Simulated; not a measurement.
## Geometry relaxation of Ta (part 3 of 3)

The same run, continued: Ta (slab, 16 atoms in the cell); DFT PBE+D3(BJ), scalar-relativistic, plane waves, PAW, no spin polarisation; cutoff 420 eV, 5×5×1 k-mesh, Gaussian smearing of 0.1 eV. The structure derives from an entry of the Crystallography Open Database. The input holds or restrains some coordinates. It belongs to a series of runs on one base structure; here: clean slab, lower half held.

Geometry of the input (Å; fractional positions):
```
5.9137  0.0000  0.0000
0.0000  5.9137  0.0000
0.0000  0.0000  23.2724
Ta 0.2500  0.2500  0.3652
Ta 0.2500  0.7500  0.3652
Ta 0.7500  0.2500  0.3652
Ta 0.7500  0.7500  0.3652
Ta 0.5000  0.5000  0.4551
Ta 0.5000  0.0000  0.4551
Ta 0.0000  0.5000  0.4551
Ta 0.0000  0.0000  0.4551
Ta 0.7500  0.7500  0.5449
Ta 0.7500  0.2500  0.5449
Ta 0.2500  0.7500  0.5449
Ta 0.2500  0.2500  0.5449
Ta 0.0000  0.0000  0.6348
Ta 0.0000  0.5000  0.6348
Ta 0.5000  0.0000  0.6348
Ta 0.5000  0.5000  0.6348
```

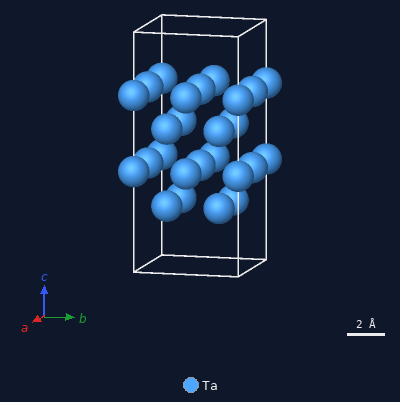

**Figure 1.** The geometry at step 3 of the log (spheres-only view of the cell of the calculation, with the vacuum cut short, seen slightly off an axis).

Log, continued:
```
  k-point 0: bands = ["-64.0211", "-63.9951", "-63.9842", "-63.9842", "-63.9593", "-63.9593", "-63.9519", "-63.9272", "-63.6696", "-63.6245", "-63.6231", "-63.6231", "-63.6118", "-63.6118", "-63.5905", "-63.5790", "-30.8783", "-30.8783", "-30.8327", "-30.8327", "-30.8029", "-30.8029", "-30.7779", "-30.7554", "-30.7554", "-30.7366", "-30.7366", "-30.7146", "-30.7146", "-30.6850", "-30.4798", "-30.4469", "-30.3983", "-30.3983", "-30.3039", "-30.3039", "-30.2951", "-30.2951", "-30.2358", "-30.2358", "-30.2161", "-30.2123", "-30.2123", "-30.1894", "-30.1894", "-30.1460", "-30.1460", "-30.1089", "-30.1089", "-30.0701", "-30.0687", "-29.9860", "-29.9860", "-29.9754", "-29.9754", "-29.8959", "-29.8959", "-29.8819", "-29.8163", "-29.8163", "-29.8161", "-29.8161", "-29.7720", "-29.7720", "-3.6688", "-2.3267", "-0.7504", "-0.4182", "-0.3769", "-0.3769", "-0.3469", "-0.3469", "-0.0680", "-0.0492", "0.5099", "0.5099", "0.5745", "0.5745", "0.7564", "0.8418", "0.8876", "0.9403", "0.9403", "1.3422", "2.0391", "2.0391", "2.7135", "2.9115", "2.9115", "2.9441", "2.9441", "3.2517", "3.2517", "3.2815", "3.2815", "3.3452", "3.6902", "3.7695", "3.7695", "3.7729", "3.7729", "3.8204", "4.1889", "4.1889", "4.3769", "4.3769", "4.4095", "4.4095", "4.5429", "4.5429", "4.5496", "4.5496", "4.7526", "4.7526", "5.2796", "5.2796", "5.3079", "5.3079", "5.4420", "5.5013", "5.6310", "5.6310", "6.2243", "6.2316", "6.7507"]
  k-point 1: bands = ["-64.0176", "-63.9917", "-63.9878", "-63.9811", "-63.9627", "-63.9562", "-63.9550", "-63.9302", "-63.6658", "-63.6292", "-63.6227", "-63.6200", "-63.6114", "-63.6087", "-63.5936", "-63.5822", "-30.8651", "-30.8299", "-30.8177", "-30.7969", "-30.7878", "-30.7654", "-30.7626", "-30.7440", "-30.7317", "-30.7309", "-30.7018", "-30.7002", "-30.6820", "-30.6808", "-30.5078", "-30.4772", "-30.3671", "-30.3668", "-30.3326", "-30.3207", "-30.3130", "-30.3104", "-30.2747", "-30.2620", "-30.2275", "-30.1915", "-30.1901", "-30.1900", "-30.1820", "-30.1614", "-30.1582", "-30.1548", "-30.1169", "-30.0582", "-30.0555", "-29.9966", "-29.9895", "-29.9800", "-29.9677", "-29.9422", "-29.8914", "-29.8674", "-29.8665", "-29.8594", "-29.8385", "-29.8225", "-29.7969", "-29.7727", "-3.4112", "-2.0949", "-0.7578", "-0.5321", "-0.4530", "-0.1882", "-0.1285", "-0.0992", "0.0868", "0.1045", "0.2253", "0.7321", "0.7961", "0.8779", "0.9361", "0.9388", "0.9641", "1.1429", "1.1469", "1.4979", "2.0157", "2.0408", "2.5329", "2.5781", "2.6126", "2.8087", "2.9619", "3.1393", "3.1836", "3.2060", "3.2622", "3.2777", "3.5361", "3.5466", "3.7456", "3.8215", "3.8770", "3.9903", "3.9976", "4.0080", "4.0891", "4.1067", "4.1148", "4.2438", "4.6375", "4.6554", "4.7000", "4.8222", "4.8226", "4.8604", "5.1254", "5.2240", "5.4033", "5.4784", "5.5294", "5.5621", "5.5677", "5.6568", "5.9689", "5.9848", "6.4130"]
  k-point 2: bands = ["-64.0084", "-63.9970", "-63.9828", "-63.9731", "-63.9717", "-63.9631", "-63.9482", "-63.9383", "-63.6555", "-63.6418", "-63.6182", "-63.6136", "-63.6118", "-63.6018", "-63.6005", "-63.5904", "-30.8329", "-30.8032", "-30.7813", "-30.7490", "-30.7372", "-30.7305", "-30.7141", "-30.6981", "-30.6961", "-30.6775", "-30.6686", "-30.6474", "-30.6455", "-30.6068", "-30.5072", "-30.4986", "-30.4719", "-30.4295", "-30.3934", "-30.3666", "-30.3132", "-30.3064", "-30.2728", "-30.2564", "-30.2532", "-30.2054", "-30.1990", "-30.1832", "-30.1777", "-30.1625", "-30.1376", "-30.1216", "-30.1172", "-30.0884", "-30.0308", "-30.0258", "-30.0066", "-29.9980", "-29.9912", "-29.9894", "-29.9851", "-29.9260", "-29.8975", "-29.8788", "-29.8655", "-29.8603", "-29.7832", "-29.7757", "-2.7007", "-1.7131", "-1.5059", "-0.8547", "-0.0878", "0.1599", "0.3391", "0.4343", "0.4633", "0.4720", "0.4771", "0.8160", "1.0016", "1.0750", "1.0763", "1.1091", "1.4737", "1.6642", "1.6687", "1.8860", "1.9825", "1.9904", "2.0167", "2.0473", "2.0567", "2.5691", "2.5953", "2.7583", "3.0050", "3.1186", "3.1923", "3.3050", "3.3800", "3.4345", "3.4587", "3.4679", "3.5048", "3.8290", "3.8772", "3.9831", "4.2199", "4.3541", "4.4425", "4.4778", "4.4871", "4.6286", "4.9466", "4.9527", "4.9771", "4.9980", "5.0077", "5.0108", "5.0394", "5.1930", "5.3449", "5.6052", "5.6146", "5.6513", "5.6675", "5.7826", "5.9336"]
  k-point 5: bands = ["-63.9962", "-63.9853", "-63.9853", "-63.9748", "-63.9708", "-63.9602", "-63.9602", "-63.9499", "-63.6418", "-63.6287", "-63.6287", "-63.6166", "-63.6108", "-63.6048", "-63.6048", "-63.5975", "-30.6933", "-30.6933", "-30.6922", "-30.6811", "-30.6419", "-30.6416", "-30.6416", "-30.6199", "-30.6135", "-30.6135", "-30.6106", "-30.5722", "-30.5722", "-30.5562", "-30.5521", "-30.5134", "-30.4775", "-30.4352", "-30.4158", "-30.4158", "-30.4067", "-30.3829", "-30.3716", "-30.3716", "-30.3163", "-30.2856", "-30.2856", "-30.2312", "-30.2040", "-30.1722", "-30.1722", "-30.1064", "-30.0763", "-30.0643", "-30.0383", "-30.0337", "-30.0337", "-29.9925", "-29.9925", "-29.9919", "-29.9504", "-29.9386", "-29.9386", "-29.9284", "-29.9201", "-29.9120", "-29.9120", "-29.8740", "-1.7884", "-0.9050", "-0.9050", "-0.6206", "-0.2739", "0.0648", "0.0648", "0.7408", "0.8787", "1.1830", "1.2055", "1.2055", "1.3033", "1.6064", "1.6064", "1.6272", "1.8257", "2.0412", "2.0594", "2.0594", "2.1396", "2.2966", "2.4204", "2.4633", "2.5140", "2.5140", "2.5596", "2.5596", "2.6697", "2.6697", "2.7883", "2.8652", "2.8882", "3.0724", "3.1775", "3.1775", "3.3167", "3.3167", "3.4700", "3.5866", "4.2294", "4.2947", "4.3046", "4.3542", "4.3542", "4.4353", "4.4821", "4.4821", "4.5082", "4.5082", "4.8010", "4.8010", "4.9208", "5.0084", "5.0781", "5.4020", "5.4672", "5.5234", "5.5234", "5.7052", "5.7052"]
--- Relaxed structure (5 steps of the walk, 4 accepted, 0 SCFs on fresh bases) ---
  F+E_penalty+E_count = -158909.21055097 eV   max|allowed force component| = 1.589e-3 eV/Å
  atoms:
    - { symbol: Ta, position: [0.25, 0.25, 0.36523942840000007] }
    - { symbol: Ta, position: [0.25, 0.7500000000000001, 0.36523942840000007] }
    - { symbol: Ta, position: [0.7500000000000001, 0.25, 0.36523942840000007] }
    - { symbol: Ta, position: [0.7500000000000001, 0.7500000000000001, 0.36523942840000007] }
    - { symbol: Ta, position: [0.5, 0.5, 0.45507980950000004] }
    - { symbol: Ta, position: [0.5, 0.0, 0.45507980950000004] }
    - { symbol: Ta, position: [0.0, 0.5, 0.45507980950000004] }
    - { symbol: Ta, position: [0.0, 0.0, 0.45507980950000004] }
    - { symbol: Ta, position: [0.7500000000000001, 0.7500000000000001, 0.550431115740588] }
    - { symbol: Ta, position: [0.7500000000000001, 0.25, 0.550431115740588] }
    - { symbol: Ta, position: [0.25, 0.7500000000000001, 0.550431115740588] }
    - { symbol: Ta, position: [0.25, 0.25, 0.550431115740588] }
    - { symbol: Ta, position: [1.0202745139281478e-34, -4.5408258642796534e-35, 0.6377065659624375] }
    - { symbol: Ta, position: [-1.1093259054181356e-34, 0.5, 0.6377065659624375] }
    - { symbol: Ta, position: [0.5, 4.1090856358951586e-35, 0.6377065659624375] }
    - { symbol: Ta, position: [0.5, 0.5, 0.6377065659624375] }
```

Trajectory as extended XYZ (Å, eV, eV/Å), 5 frames, from step=1 to step=5:
```
16
Lattice="5.9137 0.0000 0.0000 0.0000 5.9137 0.0000 0.0000 0.0000 23.2724" Properties=species:S:1:pos:R:3:forces:R:3 step=1 energy=-158908.99873
Ta    1.4784    1.4784    8.5000    0.0000   0.0000   0.4256
Ta    1.4784    4.4353    8.5000    0.0000   0.0000   0.4256
Ta    4.4353    1.4784    8.5000    0.0000   0.0000   0.4256
Ta    4.4353    4.4353    8.5000    0.0000   0.0000   0.4256
Ta    2.9568    2.9568   10.5908    0.0000   0.0000  -1.0451
Ta    2.9568    0.0000   10.5908    0.0000   0.0000  -1.0451
Ta    0.0000    2.9568   10.5908    0.0000   0.0000  -1.0451
Ta    0.0000    0.0000   10.5908    0.0000   0.0000  -1.0451
Ta    4.4353    4.4353   12.6816    0.0000   0.0000   1.0452
Ta    4.4353    1.4784   12.6816    0.0000   0.0000   1.0452
Ta    1.4784    4.4353   12.6816    0.0000   0.0000   1.0452
Ta    1.4784    1.4784   12.6816    0.0000   0.0000   1.0452
Ta    0.0000    0.0000   14.7724    0.0000   0.0000  -0.4257
Ta    0.0000    2.9568   14.7724    0.0000   0.0000  -0.4257
Ta    2.9568    0.0000   14.7724    0.0000   0.0000  -0.4257
Ta    2.9568    2.9568   14.7724    0.0000   0.0000  -0.4257
16
Lattice="5.9137 0.0000 0.0000 0.0000 5.9137 0.0000 0.0000 0.0000 23.2724" Properties=species:S:1:pos:R:3:forces:R:3 step=2 energy=-158908.80608 accepted=F
Ta    1.4784    1.4784    8.5000    0.0000   0.0000   0.4163
Ta    1.4784    4.4353    8.5000    0.0000   0.0000   0.4163
Ta    4.4353    1.4784    8.5000    0.0000   0.0000   0.4163
Ta    4.4353    4.4353    8.5000    0.0000   0.0000   0.4163
Ta    2.9568    2.9568   10.5908    0.0000   0.0000  -0.0404
Ta    2.9568    0.0000   10.5908    0.0000   0.0000  -0.0404
Ta    0.0000    2.9568   10.5908    0.0000   0.0000  -0.0404
Ta    0.0000    0.0000   10.5908    0.0000   0.0000  -0.0404
Ta    4.4353    4.4353   12.8762    0.0000   0.0000  -1.6969
Ta    4.4353    1.4784   12.8762    0.0000   0.0000  -1.6969
Ta    1.4784    4.4353   12.8762    0.0000   0.0000  -1.6969
Ta    1.4784    1.4784   12.8762    0.0000   0.0000  -1.6969
Ta    0.0000    0.0000   14.7650    0.0000   0.0000   1.3206
Ta    0.0000    2.9568   14.7650    0.0000   0.0000   1.3206
Ta    2.9568    0.0000   14.7650    0.0000   0.0000   1.3206
Ta    2.9568    2.9568   14.7650    0.0000   0.0000   1.3206
16
Lattice="5.9137 0.0000 0.0000 0.0000 5.9137 0.0000 0.0000 0.0000 23.2724" Properties=species:S:1:pos:R:3:forces:R:3 step=3 energy=-158909.19841
Ta    1.4784    1.4784    8.5000    0.0000   0.0000   0.4372
Ta    1.4784    4.4353    8.5000    0.0000   0.0000   0.4372
Ta    4.4353    1.4784    8.5000    0.0000   0.0000   0.4372
Ta    4.4353    4.4353    8.5000    0.0000   0.0000   0.4372
Ta    2.9568    2.9568   10.5908    0.0000   0.0000  -0.6061
Ta    2.9568    0.0000   10.5908    0.0000   0.0000  -0.6061
Ta    0.0000    2.9568   10.5908    0.0000   0.0000  -0.6061
Ta    0.0000    0.0000   10.5908    0.0000   0.0000  -0.6061
Ta    4.4353    4.4353   12.7750    0.0000   0.0000   0.1956
Ta    4.4353    1.4784   12.7750    0.0000   0.0000   0.1956
Ta    1.4784    4.4353   12.7750    0.0000   0.0000   0.1956
Ta    1.4784    1.4784   12.7750    0.0000   0.0000   0.1956
Ta    0.0000    0.0000   14.8084    0.0000   0.0000  -0.0268
Ta    0.0000    2.9568   14.8084    0.0000   0.0000  -0.0268
Ta    2.9568    0.0000   14.8084    0.0000   0.0000  -0.0268
Ta    2.9568    2.9568   14.8084    0.0000   0.0000  -0.0268
16
Lattice="5.9137 0.0000 0.0000 0.0000 5.9137 0.0000 0.0000 0.0000 23.2724" Properties=species:S:1:pos:R:3:forces:R:3 step=4 energy=-158909.20990
Ta    1.4784    1.4784    8.5000    0.0000   0.0000   0.4291
Ta    1.4784    4.4353    8.5000    0.0000   0.0000   0.4291
Ta    4.4353    1.4784    8.5000    0.0000   0.0000   0.4291
Ta    4.4353    4.4353    8.5000    0.0000   0.0000   0.4291
Ta    2.9568    2.9568   10.5908    0.0000   0.0000  -0.3943
Ta    2.9568    0.0000   10.5908    0.0000   0.0000  -0.3943
Ta    0.0000    2.9568   10.5908    0.0000   0.0000  -0.3943
Ta    0.0000    0.0000   10.5908    0.0000   0.0000  -0.3943
Ta    4.4353    4.4353   12.8172    0.0000   0.0000  -0.0618
Ta    4.4353    1.4784   12.8172    0.0000   0.0000  -0.0618
Ta    1.4784    4.4353   12.8172    0.0000   0.0000  -0.0618
Ta    1.4784    1.4784   12.8172    0.0000   0.0000  -0.0618
Ta    0.0000    0.0000   14.8452    0.0000   0.0000   0.0270
Ta    0.0000    2.9568   14.8452    0.0000   0.0000   0.0270
Ta    2.9568    0.0000   14.8452    0.0000   0.0000   0.0270
Ta    2.9568    2.9568   14.8452    0.0000   0.0000   0.0270
16
Lattice="5.9137 0.0000 0.0000 0.0000 5.9137 0.0000 0.0000 0.0000 23.2724" Properties=species:S:1:pos:R:3:forces:R:3 step=5 energy=-158909.21055
Ta    1.4784    1.4784    8.5000    0.0000   0.0000   0.4309
Ta    1.4784    4.4353    8.5000    0.0000   0.0000   0.4309
Ta    4.4353    1.4784    8.5000    0.0000   0.0000   0.4309
Ta    4.4353    4.4353    8.5000    0.0000   0.0000   0.4309
Ta    2.9568    2.9568   10.5908    0.0000   0.0000  -0.4330
Ta    2.9568    0.0000   10.5908    0.0000   0.0000  -0.4330
Ta    0.0000    2.9568   10.5908    0.0000   0.0000  -0.4330
Ta    0.0000    0.0000   10.5908    0.0000   0.0000  -0.4330
Ta    4.4353    4.4353   12.8099    0.0000   0.0000   0.0016
Ta    4.4353    1.4784   12.8099    0.0000   0.0000   0.0016
Ta    1.4784    4.4353   12.8099    0.0000   0.0000   0.0016
Ta    1.4784    1.4784   12.8099    0.0000   0.0000   0.0016
Ta    0.0000    0.0000   14.8410    0.0000   0.0000   0.0004
Ta    0.0000    2.9568   14.8410    0.0000   0.0000   0.0004
Ta    2.9568    0.0000   14.8410    0.0000   0.0000   0.0004
Ta    2.9568    2.9568   14.8410    0.0000   0.0000   0.0004
```

Key numbers:

```tsv
quantity	value
outcome	converged under the restraints of the input
electrons treated	208
free energy	−158909.2106 eV
work function, top face	4.48 eV
work function, bottom face	4.55 eV
Fermi energy	4.085 eV
gap on the k-point mesh	none (metallic)
final volume	813.87 Å³
work function (upper face)	4.48 eV
largest force (length of the vector) at the end, held atoms and coordinates included	0.433 eV/Å
hardware	2 threads of Intel Xeon (Granite Rapids), 32 GiB of memory available, shared host
wall time	97 s (CPU time 3 min)
peak memory	1.5 GiB
```

Spin–orbit coupling is left out, which matters for Ta.
